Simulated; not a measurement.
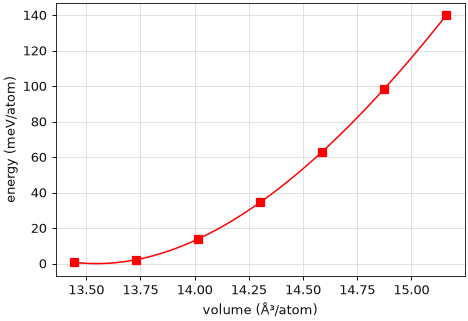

The figure shows the energy against volume.

How it was computed, with an electronic-structure code: plane-wave DFT, no spin polarisation; energies at scaled volumes of the given cell, shape and fractions fixed, counted from the fit's minimum, third-order Birch-Murnaghan fit. Level: PBEsol.

Q: For which of these solids was it computed?
A. Rh, P6_3/mmc (No. 194)
B. CdSnAs₂, I-42d (No. 122)
C. Te₄Pt₃, R-3m (No. 166)

A: A, Rh: energy from 1 meV/atom to 140 meV/atom, V0 13.55 Å³/atom, B0 295 GPa. The others give: Te₄Pt₃, energy from 0.90 meV/atom to 38.70 meV/atom, V0 22.98 Å³/atom, B0 124 GPa; CdSnAs₂, energy from 0.10 meV/atom to 24.69 meV/atom, V0 27.99 Å³/atom, B0 55.1 GPa.

For CdSnAs₂, limits of the calculation: the atomic fractions, and in a volume scan the shape, are frozen while scaling, which makes layered, chain and framework solids too stiff.

For Rh, limits of the calculation: the atomic fractions, and in a volume scan the shape, are frozen while scaling, which makes layered, chain and framework solids too stiff.

For Te₄Pt₃, limits of the calculation: spin-orbit coupling left out, heavy elements; the atomic fractions, and in a volume scan the shape, are frozen while scaling, which makes layered, chain and framework solids too stiff.

Run times: 3 timed runs behind this (PBEsol equation of state; inputs of 2 to 8 atoms) took 36 to 74 s of wall time each, on 2 to 4 threads of various Intel Xeon processors. The hosts were shared, and the program was a development build.
